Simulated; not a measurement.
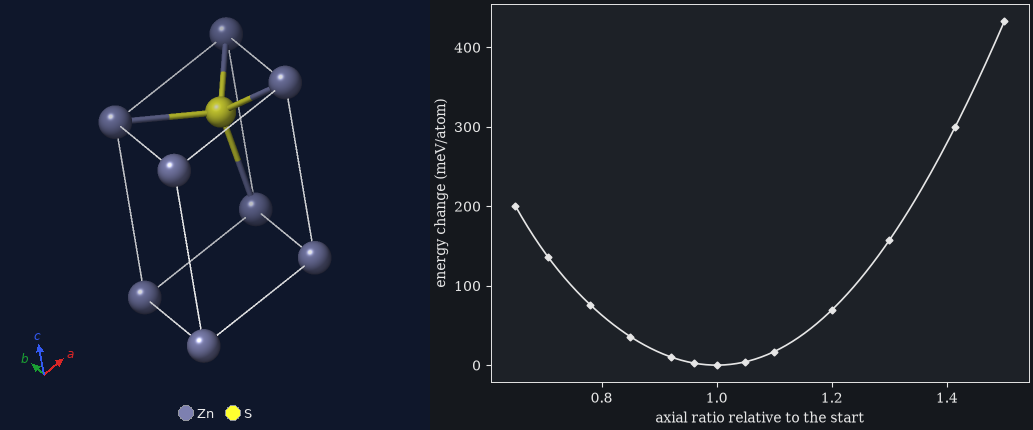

The figure shows the energy change against relative axial ratio for ZnS, space group F-43m (No. 216). The cell is drawn beside the plot.

Starting cell:
```yaml
crystal:
  lattice:
    - [0.00000, 2.70465, 2.70465]
    - [2.70465, 0.00000, 2.70465]
    - [2.70465, 2.70465, 0.00000]
  atoms:
    - { symbol: Zn, position: [0.00000, 0.00000, 0.00000] }
    - { symbol: S, position: [0.75000, 0.75000, 0.75000] }
```

Method: deformation of a crystal at fixed volume, lengths along the axis scaled against those across it, fractional coordinates fixed, by plane-wave density functional theory with PAW datasets, free energies less that of the undisturbed cell, pressure positive in compression; scalar-relativistic. Level: PBE, no spin polarisation.

- wave cutoff: 420 eV
- k mesh: 10×10×10
- occupations: Gaussian
- smearing width: 0.05 eV
- k shift: (0, 0, 0) (mesh steps)
- start: as given
- path: tetragonal
- axis direction: (0, 0, 1) (Cartesian unit vector)

From this curve and the settings, what does the calculation give for the pressure and gap on the k mesh at the same points?

The pressure goes from −3.049 GPa at relative axial ratio 0.650 to −0.898 GPa at 1.500, not monotonically, with a high of 1.375 GPa at 1.000, and changes sign near 0.80 and 1.31. The gap on the k mesh is zero at relative axial ratio 1.500 and open elsewhere, at most 2.097 eV at 1.000.

```json
{"axial ratio relative to the start": "0.650", "pressure (GPa)": "-3.049", "gap on the k mesh (eV)": "0.935"}
{"axial ratio relative to the start": "0.707", "pressure (GPa)": "-1.630", "gap on the k mesh (eV)": "1.339"}
{"axial ratio relative to the start": "0.780", "pressure (GPa)": "-0.216", "gap on the k mesh (eV)": "1.590"}
{"axial ratio relative to the start": "0.850", "pressure (GPa)": "0.690", "gap on the k mesh (eV)": "1.760"}
{"axial ratio relative to the start": "0.920", "pressure (GPa)": "1.197", "gap on the k mesh (eV)": "1.914"}
{"axial ratio relative to the start": "0.960", "pressure (GPa)": "1.332", "gap on the k mesh (eV)": "2.004"}
{"axial ratio relative to the start": "1.000", "pressure (GPa)": "1.375", "gap on the k mesh (eV)": "2.097"}
{"axial ratio relative to the start": "1.050", "pressure (GPa)": "1.317", "gap on the k mesh (eV)": "2.026"}
{"axial ratio relative to the start": "1.100", "pressure (GPa)": "1.162", "gap on the k mesh (eV)": "1.927"}
{"axial ratio relative to the start": "1.200", "pressure (GPa)": "0.656", "gap on the k mesh (eV)": "1.631"}
{"axial ratio relative to the start": "1.300", "pressure (GPa)": "0.038", "gap on the k mesh (eV)": "1.182"}
{"axial ratio relative to the start": "1.414", "pressure (GPa)": "-0.601", "gap on the k mesh (eV)": "0.446"}
{"axial ratio relative to the start": "1.500", "pressure (GPa)": "-0.898", "gap on the k mesh (eV)": "0.000"}
```

Limits of the calculation: gap closes along the scan on a mesh chosen for the insulator; reference crystal is not relaxed.

Timing: 13 of the runs behind this (PBE single point; inputs of 2 atoms) took 3 to 7.9 s of wall time each (median 5.5 s), on one thread of Arm Neoverse V1 or Arm Neoverse V2. Launch command: `dft run input.yaml --threads 1 --pin off --max-ram 2560MiB --backend cpu --events-out ev --progress --plain --runs-dir out`. The hosts were shared with other jobs. The program was a development build.
